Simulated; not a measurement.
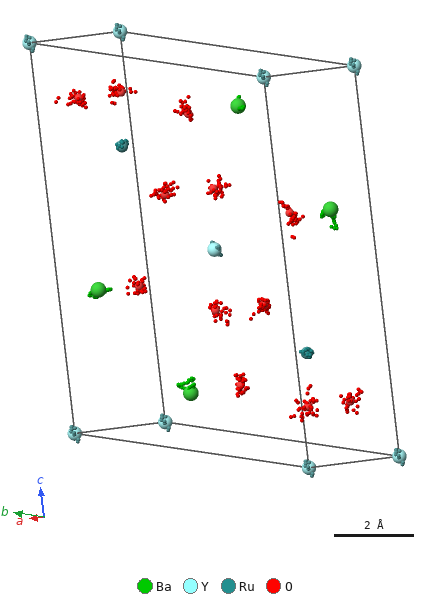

First-principles dynamics of a 20-atom cell of Ba2YRuO6 (set up in Fm-3m), 560 fs long. The cell was cut from the crystal with space group Fm-3m. Dots mark each atom's position at evenly spaced times, in the colour of its element; spheres stand at the starting positions. Seen from a free direction in the reduced simulation cell.

These are results of an electronic-structure code, DFT PBE, scalar-relativistic, plane waves, PAW, not measurements. Set-up: plane-wave cutoff 420 eV; k-point mesh 3 × 3 × 3; Fermi-Dirac smearing 0.17 eV; low-accuracy preset; volume 1.1 times that of the reference crystal; Langevin thermostat (NVT); set temperature 300 K, then to 2000 K over 560 steps; time step 1 fs; friction 0.02 per fs.

The input:
```yaml
accuracy: low
crystal:
  lattice:
    - [8.608184, 4.304092, 4.304092]
    - [4.304092, 8.608184, 4.304092]
    - [4.304092, 4.304092, 8.608184]
  atoms:
    - { symbol: Ba, position: [0.125, 0.125, 0.125] }
    - { symbol: Ba, position: [0.375, 0.375, 0.375] }
    - { symbol: "Y", position: [0.0, 0.0, 0.0] }
    - { symbol: Ru, position: [0.25, 0.25, 0.25] }
    - { symbol: O, position: [0.89855, 0.36715, 0.36715] }
    - { symbol: O, position: [0.36715, 0.89855, 0.36715] }
    - { symbol: O, position: [0.60145, 0.13285, 0.13285] }
    - { symbol: O, position: [0.13285, 0.60145, 0.13285] }
    - { symbol: O, position: [0.36715, 0.36715, 0.89855] }
    - { symbol: O, position: [0.13285, 0.13285, 0.60145] }
    - { symbol: Ba, position: [0.625, 0.625, 0.625] }
    - { symbol: Ba, position: [0.875, 0.875, 0.875] }
    - { symbol: "Y", position: [0.5, 0.5, 0.5] }
    - { symbol: Ru, position: [0.75, 0.75, 0.75] }
    - { symbol: O, position: [0.39855, 0.86715, 0.86715] }
    - { symbol: O, position: [0.86715, 0.39855, 0.86715] }
    - { symbol: O, position: [0.10145, 0.63285, 0.63285] }
    - { symbol: O, position: [0.63285, 0.10145, 0.63285] }
    - { symbol: O, position: [0.86715, 0.86715, 0.39855] }
    - { symbol: O, position: [0.63285, 0.63285, 0.10145] }
basis:
  ecutwfc: 420.0
kpoints:
  mp_grid: { grid: [3, 3, 3] }
hamiltonian:
  xc: pbe
scf:
  occupations: { method: fermi_dirac, width: 0.17 }
  lower_state_search: "off"
md:
  timestep: 1
  n_steps: 560
  ensemble: nvt_langevin
  temperature: 300.0
  initial_velocities: maxwell_boltzmann
  seed: 66726
  friction: 0.02
  temperature_schedule: [{ n_steps: 560, end_temperature: 2000.0 }]
```

Run as
```bash
dft run input.yaml --threads 4 --pin off --max-ram 10240MiB --backend cpu --events-out ev --progress --plain --runs-dir out
```

Question: Describe the motion.

Answer: In the second half of the run the atoms are, in the root-mean-square, this far from where they began (common drift taken out): O 0.33 Å, Ba 0.29 Å, Y 0.19 Å, Ru 0.18 Å. Against the typical shortest distance between atoms in the first frame, about 2.0 Å these are wide excursions, but the first-neighbour bonds of the start all hold: the network flexes, or its layers or units shift against each other, without breaking.

Limits of the set-up: the program's low-accuracy preset was used.

Cost: 45 min on 4 threads of Intel(R) Xeon(R) 6975P-C (Granite Rapids), with other jobs on the host, peak memory 1.6 GiB.
